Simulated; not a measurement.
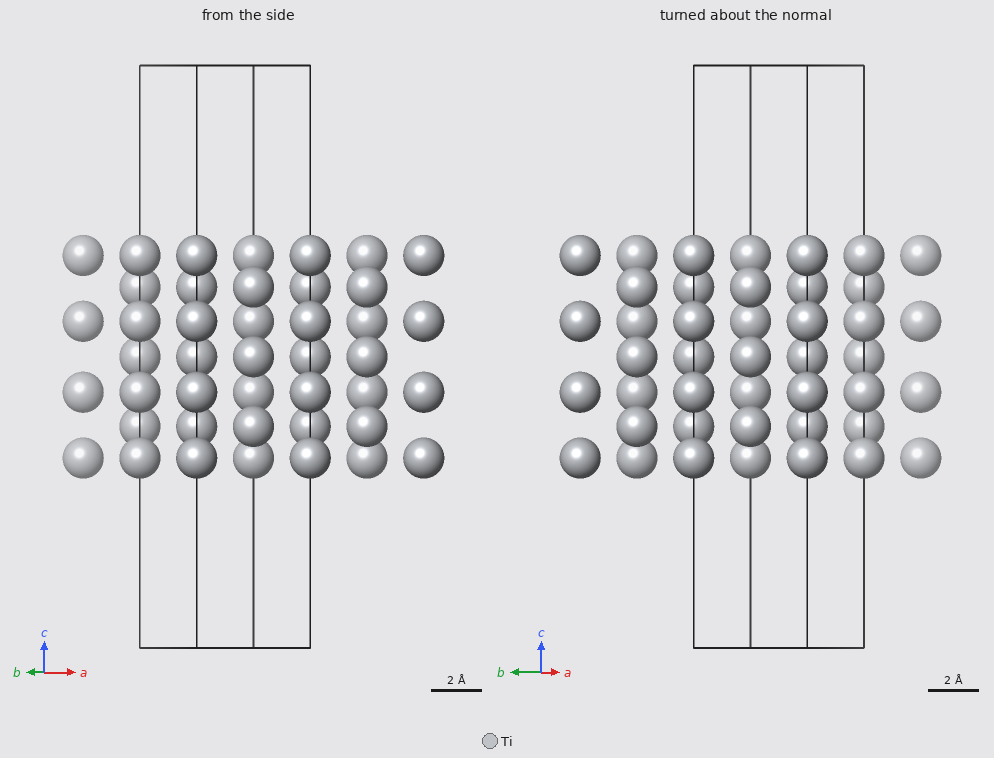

A spheres-only picture of a periodic slab, seen from the side and turned about the normal. The surface normal points up in side views; the box is the simulation cell. 2×2 cells are drawn in the plane, with atoms at the edges repeated.

The cell holds 10 Ti. The slab was cut from bulk Ti (P6/mmm).

**What is its extent along the surface normal?**

About 8 Å from the lowest to the highest atom, with about 15 Å of vacuum to the next image.

**Give the sequence of planes from the top.**

Seven planes: Ti / Ti / Ti / Ti / Ti / Ti / Ti.

**On which plane does the slab lie?**

(0 0 1).

Computational set-up: unnamed code, DFT PBE, scalar-relativistic, plane waves, PAW, 420 eV cutoff, a 9×9×1 k-point grid, Gaussian smearing of 0.1 eV, no spin polarisation.

**Work functions?**

3.35 eV on both faces.

Starting structure: a structure based on an entry of the Materials Project, from which, or from its relaxed cell, a slab was cut. The atoms were relaxed in a fixed cell with DFT PBE, scalar-relativistic, plane waves, PAW.

The PBE relaxation behind this (10 atoms in its input) needed 5.1 min (wall time) on one thread of Intel Xeon at 2.5 GHz (Skylake/Cascade Lake), with a peak memory of 0.76 GiB. The host was shared, and the program was a development build.
